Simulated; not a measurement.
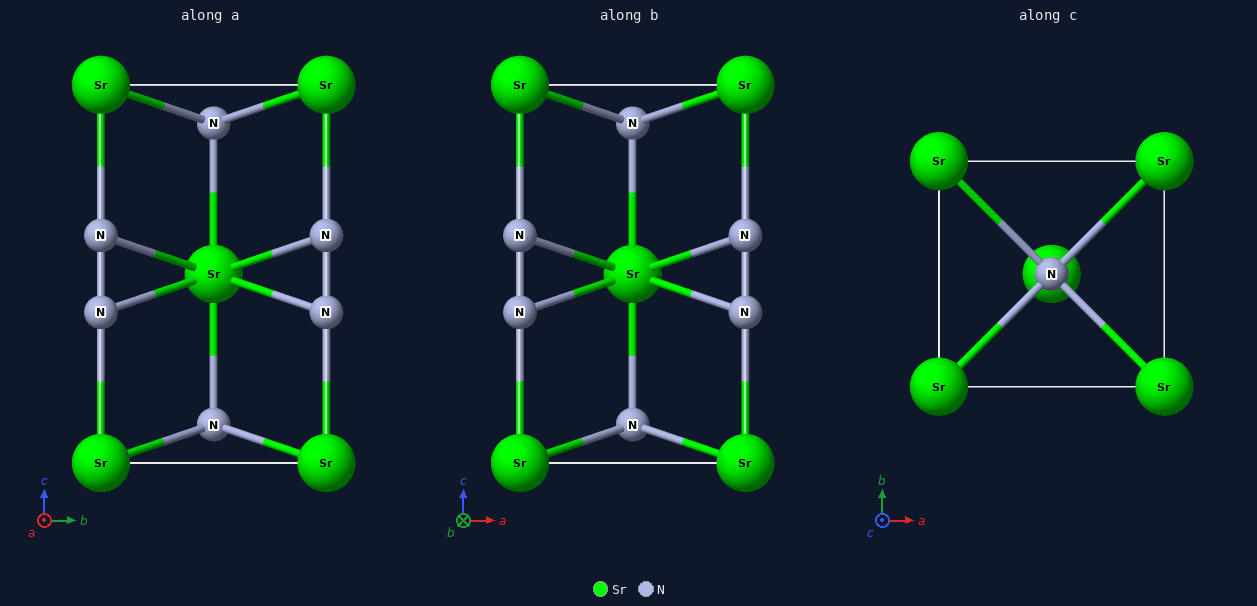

We look at a ball-and-stick model of the crystal along the a axis, along the b axis and along the c axis. One conventional unit cell is framed, with atoms on its boundary repeated.

Bonds shown: N–N up to 1.65 Å, N–Sr up to 3.07 Å (cut-off distances).

The composition is SrN$_{2}$.

Question: What is the coordination of Sr?

Answer: Each Sr has ten N.

Question: Describe the connectivity.

Answer: With all bonds counted the structure is a three-dimensional framework. Leaving out the bonds to Sr, what remains is separate N2 groups.

It goes back to a structure based on an entry of the Crystallography Open Database. It was relaxed at fixed volume with DFT PBE, scalar-relativistic, plane waves, PAW.

At this level of theory the cell isn't at rest (compressed, at 11 GPa), so its distances can differ from those at equilibrium, the more so the softer the solid.

The PBE fixed-volume relaxation behind this (3 atoms in its input) took 2.4 min on one thread of Intel Xeon at 2.5 GHz (Skylake/Cascade Lake), with a peak memory of 0.5 GiB. The host was shared, so the time is rough. The program was a development build.
